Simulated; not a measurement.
System: ScF$_{3}$, space group Pm-3m, 4 atoms in the cell, relaxed with r2SCAN; cubic a = 4.030 Å. Starting point: r2SCAN, built-in PAW set, no spin polarisation, no spin-orbit coupling, 4×4×4 k mesh, 500 eV cutoff, fixed occupations. Many-body step: G0W0 with empty bands 452, screening cutoff 210 eV and frequency treatment contour deformation.

In r2SCAN the smallest gap over these k points is 6.98 eV, with direct gaps of 7.50 eV at Γ, 7.55 eV at X and 8.51 eV at R.

Q: What does G0W0 give?

A: Over the k points that were corrected, the smallest gap goes from 6.98 eV in r2SCAN (R to Γ) to 11.26 eV in G0W0 (R to Γ), a change of +4.28 eV (+61 %). Counted from the valence top, the lowest empty level moves by +4.28 eV at Γ, +4.29 eV at X and +4.47 eV at R; over the 13 points that were corrected the shifts run from +4.28 to +4.47 eV: a spread of 0.19 eV on a mean of 4.36 eV, so one scissor shift describes this level well. The quasiparticle weight (renormalisation factor) lies between 0.78 and 0.81 for the top filled and first empty levels.

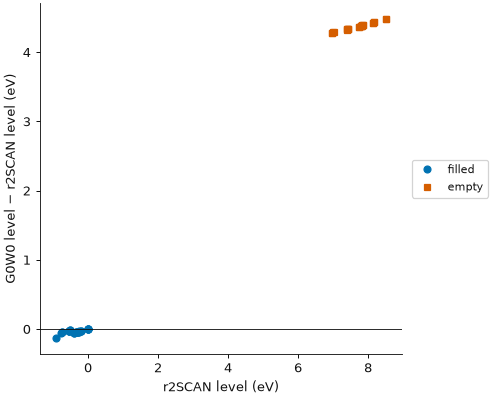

Change of each level from r2SCAN to G0W0 against its r2SCAN energy, both sets counted from their own valence top.

| k point | r2SCAN direct gap (eV) | G0W0 direct gap (eV) |
| --- | --- | --- |
| Γ | 7.50 | 11.79 |
| X | 7.55 | 11.88 |
| R | 8.51 | 12.98 |

The PAW data sets were made with another functional. Bands, cutoffs and mesh are finite, so these values aren't at the basis limit.

Timing: the run behind this (4 atoms in its input) took 4.9 min of wall time on 2 threads of AMD EPYC 7B13 (Zen 3), with a peak memory of 1 GiB. The command was `dft run input.yaml --threads 2 --pin off --max-ram 3686MiB --backend cpu --events-out ev --progress --plain --runs-dir out`. The host was shared, and the program was a development build.
